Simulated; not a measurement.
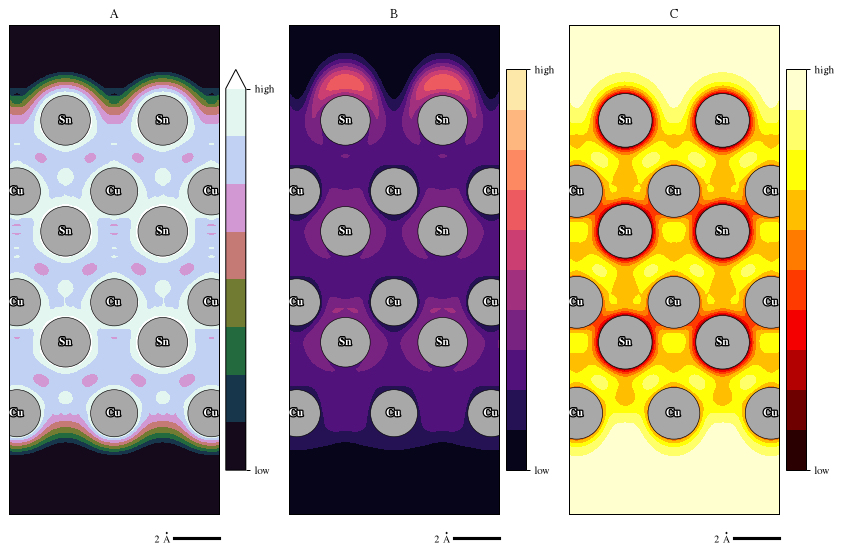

Cu3Sn (slab): 3 fields on the (010) plane of the calculation cell, a cut from vacuum to vacuum, with unlabelled colour scales. Grey discs cover the atomic cores.

Not relaxed (largest force component 0.4 eV/Å); computed without spin polarisation.

These are results of DFT PBE, scalar-relativistic, plane waves, PAW, not measurements.

> Which field does each panel show? The fields are: electron localisation function, electrostatic potential energy of an electron and valence pseudo-density.

Panel A: valence pseudo-density. Panel B: electron localisation function. Panel C: electrostatic potential energy of an electron (low next to the atoms, rising into the space between them). From the grid: Cu–Sn (2.78 Å): ρ is about 0.25 e/Å³ halfway; the ELF is about 0.35 at the midpoint.

The PBE single point behind this (24 atoms in its input) needed 64 s of wall time on 4 threads of AMD EPYC 9R45 (Zen 5), with a peak memory of 4.7 GiB. The host was shared, so the time is rough. The program was a development build.
